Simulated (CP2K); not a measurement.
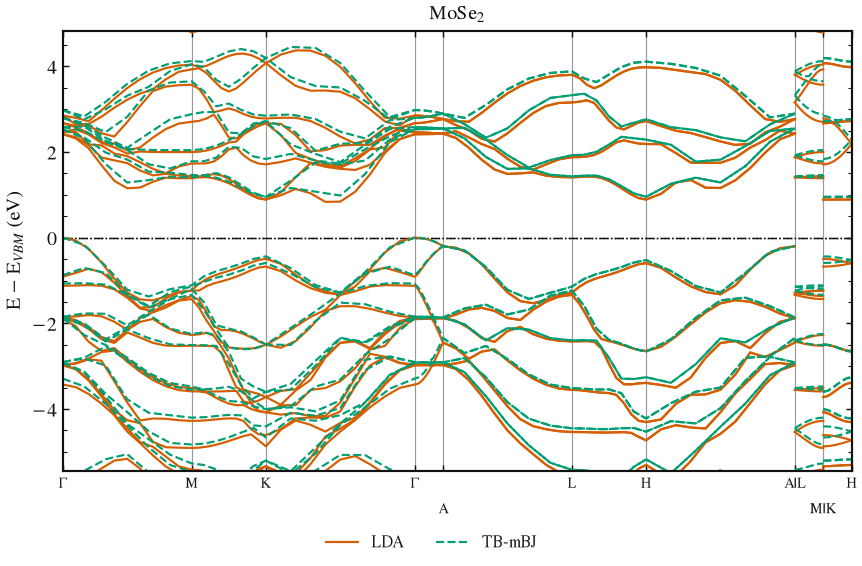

Band structures of MoSe₂, space group P6_3/mmc (No. 194), 6 atoms in the cell (a = 3.288 Å, c = 12.900 Å (hexagonal axes)), by two methods on the same cell. Each is counted from its own valence-band top.

How do the methods compare?

LDA gives a gap of 0.83 eV along the path and TB-mBJ gives a gap of 0.95 eV along the path.

Settings. LDA: GTH_POTENTIALS Mo GTH-PADE-q14, Se GTH-PADE-q6; TZVP-MOLOPT-PBE-GTH basis, no spin polarisation, no spin-orbit coupling, 9×9×2 k mesh, Fermi-Dirac smearing of 0.05 eV (CP2K). TB-mBJ: POTENTIAL_UZH Mo GTH-PBE-q14, Se GTH-PBE-q6; TZVP-MOLOPT-PBE-GTH basis, no spin polarisation, no spin-orbit coupling, 9×9×2 k mesh, Fermi-Dirac smearing of 0.05 eV (CP2K).

The cell's inner coordinates are idealised or old. The basis of atomic orbitals isn't converged, which shifts gaps and empty levels. Spin-orbit coupling is left out, which matters for Mo and Se. LDA, GGA and most meta-GGA functionals understate gaps. TB-mBJ: this is a model potential without an energy functional, so only levels have meaning. TB-mBJ: the potentials were made for another functional.

Wall times with 6 atoms in the input: LDA band structure, 32 s; TB-mBJ band structure, 3.3 min. They ran on 2 MPI ranks of Arm Neoverse V2. Launch command: `OMP_NUM_THREADS=1 mpirun -n 2 cp2k.psmp -i mose2_bands.inp -o mose2_bands.out`. This isn't a like-for-like benchmark. The hosts were shared with other jobs.
